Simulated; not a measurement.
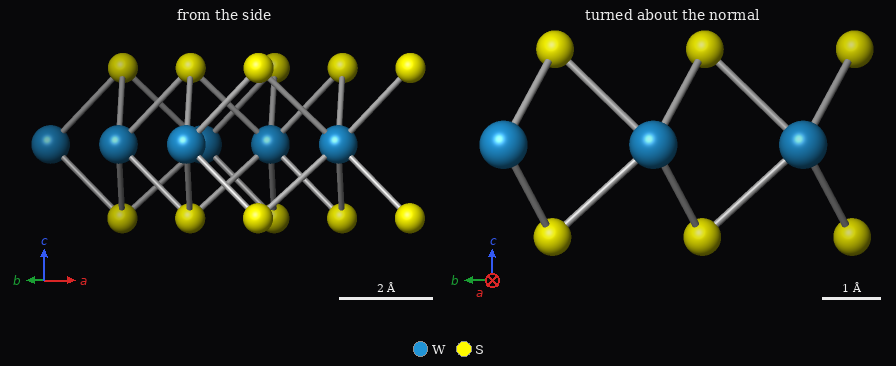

A ball-and-stick picture of a periodic sheet, seen from the side and turned about the normal. The surface normal points up in side views; the vacuum is left out. 2×3 cells are drawn in the plane, with atoms at the edges repeated.

The cell holds 1 W, 2 S.

Which elements lie outermost on each side?

Answer. The top face ends in S, the bottom face in S. The two faces are alike.

What is its extent along the surface normal?

Answer. About 3.3 Å from the lowest to the highest atom.

Go down through the slab and list the planes.

Answer. Three planes: S / W / S.

How are the atoms coordinated and connected?

Answer. The W atoms are each bonded to six S in a distorted trigonal prismatic arrangement at about 2.4 to 2.6 Å. Each S has three W in a trigonal pyramidal arrangement at about 2.4 to 2.6 Å. Some metal-metal contacts may not be counted. The contacts within bonding distance build WS2 layers parallel to the surface.

The model was built from a structure listed in the Materials Project. The cell was then strained or its atoms displaced on purpose. It was the input of a calculation with the program.

At this level of theory the run's own cell isn't at rest (forces up to 1.6 eV/Å), so its distances can differ from those at equilibrium, the more so the softer the solid.

Time and hardware: the r2SCAN single point behind this (3 atoms in its input) took 26 s on 2 threads of Intel Xeon 6975P-C (Granite Rapids), with a peak memory of 0.93 GiB. Command: `dft run input.yaml --threads 2 --pin off --max-ram 5120MiB --backend cpu --events-out ev --progress --plain --runs-dir out`. The host was shared, so the time is rough. The program was a development build.
